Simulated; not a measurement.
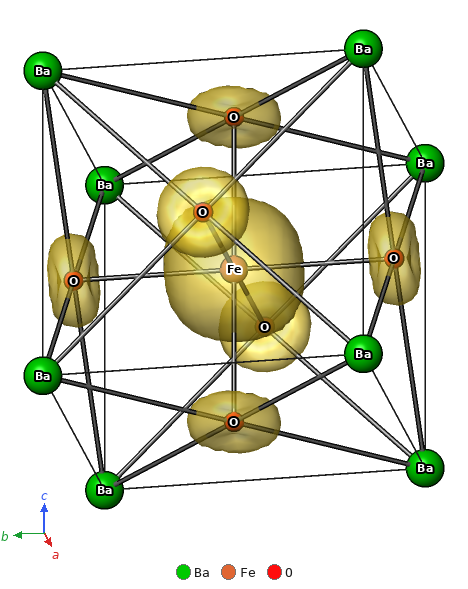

Figure 1: BaFeO$_{3}$. Isosurface of the magnetisation density (up minus down) at +0.15 e/Å³ (yellow), seen at an oblique angle. Sticks mark near contacts.

Space group Pm-3m; changed on purpose from its base cell (volume × 0.94); computed pressure about 12 GPa in this cell; spin-polarised.

All numbers below come from DFT PBEsol, scalar-relativistic, plane waves, PAW.

The density is the valence pseudo-density of a PAW calculation; it isn't the true density close to the nuclei.

```yaml
crystal:
  lattice:
    - [3.80536, 0.00000, 0.00000]
    - [0.00000, 3.80536, 0.00000]
    - [0.00000, 0.00000, 3.80536]
  atoms:
    - { symbol: Ba, position: [0.00000, 0.00000, 0.00000] }
    - { symbol: Fe, position: [0.50000, 0.50000, 0.50000] }
    - { symbol: O, position: [0.50000, 0.50000, 0.00000] }
    - { symbol: O, position: [0.00000, 0.50000, 0.50000] }
    - { symbol: O, position: [0.50000, 0.00000, 0.50000] }
```

Question: Where is the spin, and how is it ordered?

Answer: The spin density sits on Fe: +2.6 μB in one cell of 5 atoms, with smaller moments on other sites: O (up to +0.17 μB): parallel moments, as they must be, since the calculation's own cell holds one magnetic site. The cell of the calculation (5 atoms) carries 3.4 μB of net spin moment.

Cost: a run of the PBEsol single point behind this (5 atoms in its input) needed 18 s of wall time on 2 threads of Intel Xeon Platinum 8259CL (Skylake/Cascade Lake), with a peak memory of 0.52 GiB. Launch command: `dft run input.yaml --threads 2 --pin off --max-ram 5120MiB --backend cpu --events-out ev --progress --plain --runs-dir out`. The host was shared with other jobs. The program was a development build.
